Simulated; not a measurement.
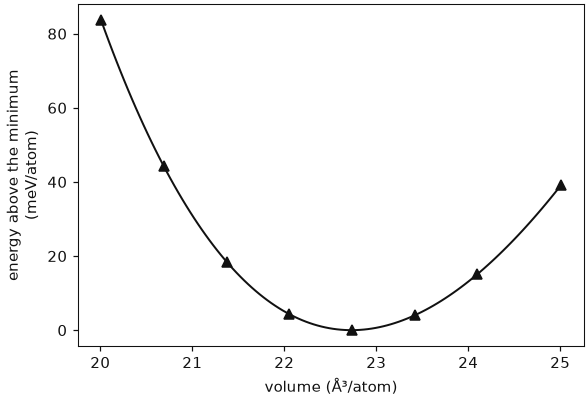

The plot gives the computed energy above the minimum against volume.

Method: third-order Birch-Murnaghan fit to density functional energies at scaled volumes of the given relaxed cell, shape and atoms relaxed at each volume (as far as symmetry leaves them free); energies count from the fitted minimum; plane waves with PAW datasets, Γ-centred k mesh. Level: r2SCAN, no spin polarisation.

For which of these solids was it computed?
A. ZnSe, F-43m (No. 216)
B. TiO₂, I4_1/amd (No. 141)
C. BAs, F-43m (No. 216)

A, ZnSe: energy above the minimum from 0.0 meV/atom to 83.7 meV/atom, V0 22.73 Å³/atom, B0 65.3 GPa. The others give: BAs, energy above the minimum from 0.0 meV/atom to 107.3 meV/atom, V0 13.69 Å³/atom, B0 141 GPa; TiO₂, energy above the minimum from −0.1 meV/atom to 110.9 meV/atom, V0 11.4 Å³/atom, B0 188 GPa.

Cost: 24 of the runs behind this (inputs of 2 to 6 atoms) needed 1.6 s to 4.1 min of wall time each (median 6.7 s), on 1 to 2 threads of various Arm Neoverse and Intel Xeon processors. The hosts were shared, so the times are rough. The program was a development build.
